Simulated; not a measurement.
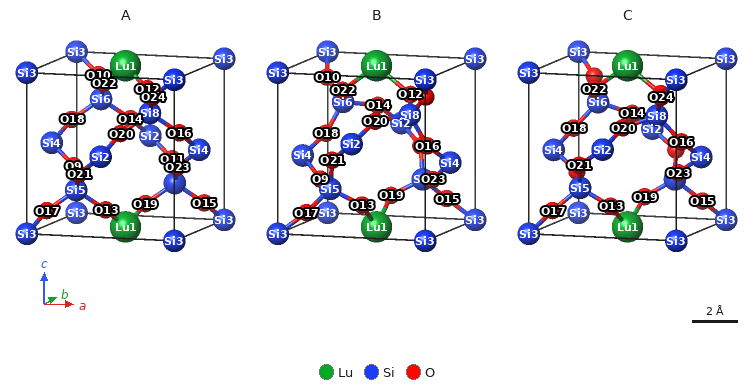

3 geometries from one relaxation of a defect cell of composition LuSi7O16, in shuffled order. Style: ball-and-stick. Shown: the cell of the calculation, slightly off an axis.

Method: DFT r2SCAN, scalar-relativistic, plane waves, PAW. (plane-wave cutoff 500 eV; k-point mesh 2 × 2 × 2; occupations gaussian; smearing width 0.02 eV; mesh shifted by (0.5, 0.5, 0.5); collinear spin; atoms relaxed in a fixed cell; force threshold 0.03 eV/Å; at most 40 steps)

> Put them in the order of the run, from the start to the converged end.

A, C, B. They are steps 0, 5, 13, at +13.213 eV per cell of the calculation, +0.456 eV per cell of the calculation relative to the last. The largest moves, 1.08 Å, are those of O10, O15, O17 and O24. O24 goes roughly along [1 1 0]. By element the largest moves are O 1.08 Å, Si 0.58 Å. Lu stays in place. The cell stays as it was. Some distances before and after: Lu1–O12 1.612 → 2.055 Å, Si5–O9 1.612 → 1.633 Å, Si5–O13 1.612 → 1.599 Å, Si2–O11 1.612 → 1.618 Å. Among the angles between lasting bonds that change: Lu1–O12–Si8 145.2° → 122.7°, Si3–O17–Si5 145.2° → 152.4°, O10–Si3–O24 110.9° → 105.9°. After 11 accepted moves (13 points after the start) the energy has fallen by 13.213 eV per cell of the calculation. The largest force component goes from 16 to 0.026 eV/Å. The line search rejected the trial step at point 8 of the run, counted from 0. 1 step only repeated the SCF at the same geometry. The run may lie on a higher electronic state than the lowest, so the end point isn't shown to be the ground-state structure.

Limits of the set-up: the periodic images lie only 7.0 Å apart, so the values are limited by the cell's size.

The r2SCAN relaxation behind this (24 atoms in its input) took 2.2 min on 8 threads of Arm Neoverse V1, with a peak memory of 1.2 GiB. Command: `dft run input.yaml --threads 8 --pin off --max-ram 14336MiB --backend cpu --events-out ev --progress --plain --runs-dir out`. The host was shared, so the time is rough. The program was a development build.
